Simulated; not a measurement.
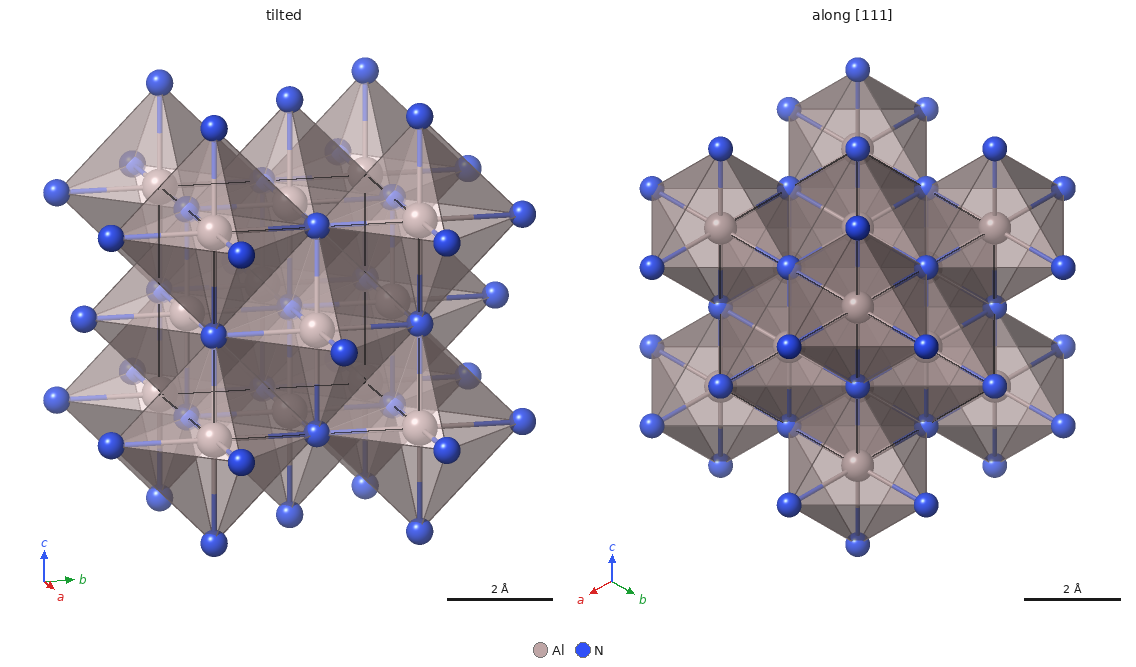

Drawn in the polyhedral manner and seen slightly off an axis and along [111]. Atoms at the boundary of the conventional unit cell (the box) are drawn once for each face, edge or corner they touch. Some neighbours outside the box are added. Cell: a = 4.070 Å, b = 4.070 Å, c = 4.070 Å, α = 90.00°, β = 90.00°, γ = 90.00°.

Describe the crystal.

- Chemical formula AlN.
- It belongs to space group Fm-3m (No. 225) and has a face-centred cubic lattice.
- It belongs to the family called rock salt (NaCl type).
- In the cell are 4 Al, 4 N, which makes 4 formula units.
- The polyhedra are AlN6 octahedra; they share corners and edges.
- About every Al there are six N in an octahedral arrangement at about 2.0 Å. The N atoms are each bonded to six Al in an octahedral arrangement at about 2.0 Å.
- The bonds build a three-dimensional framework.

Starting structure: a structure as deposited in the Crystallography Open Database. Earlier steps of the study may have refined or changed the cell and positions. A calculation with the program used it as input.

The PBE single point behind this (2 atoms in its input) took 17 s (wall time) on one thread of Intel Xeon at 2.7 GHz, with a peak memory of 0.29 GiB. Command: `dft run input.yaml --threads 1 --pin off --max-ram 2560MiB --backend cpu --events-out ev --progress --plain --runs-dir out`. The host was shared with other jobs. The program was a development build.
